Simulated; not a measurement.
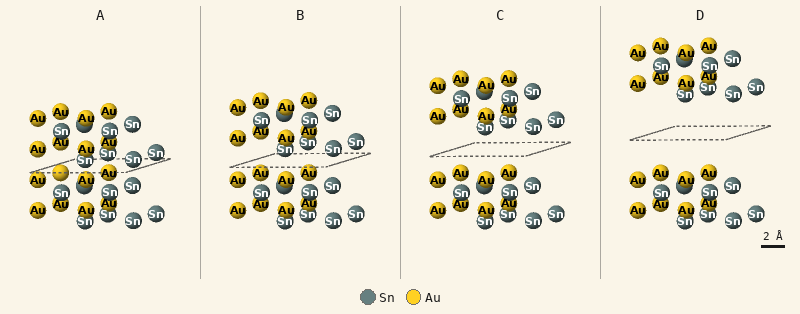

A scan of solid SnAu (P6_3/mmc) along one coordinate. A spheres-only model of the layers on both sides of the dashed plane, seen from the side, nearly along that plane.

Theory: DFT r2SCAN, scalar-relativistic, plane waves, PAW. (plane-wave cutoff 500 eV; k-point mesh 12 × 12 × 5; occupations gaussian; smearing width 0.15 eV; no spin polarisation). Energies (free energies at the smearing named) are counted from the relaxed crystal.

### What is being scanned?

The crystal is pulled apart rigidly along the normal of the (0 0 1) plane of the conventional cell, at a cut between a plane of Au below and one of Sn above, 1.40 Å apart. In the frames the opening is 0.00 Å (A), 1.00 Å (B), 3.00 Å (C), 6.00 Å (D). One cut stands in each cell, which starts 11.2 Å high; nothing is relaxed, and the dashed outline marks the cut. Their energies are 0.000 J/m², 0.958 J/m², 1.908 J/m², 2.007 J/m².

Run times: 6 of the runs behind this (r2SCAN single point; inputs of 8 atoms) took 27 to 81 s of wall time each (median 58 s), on 2 threads of Intel Xeon 6975P-C (Granite Rapids). The hosts were shared, so the times are rough. The program was a development build.
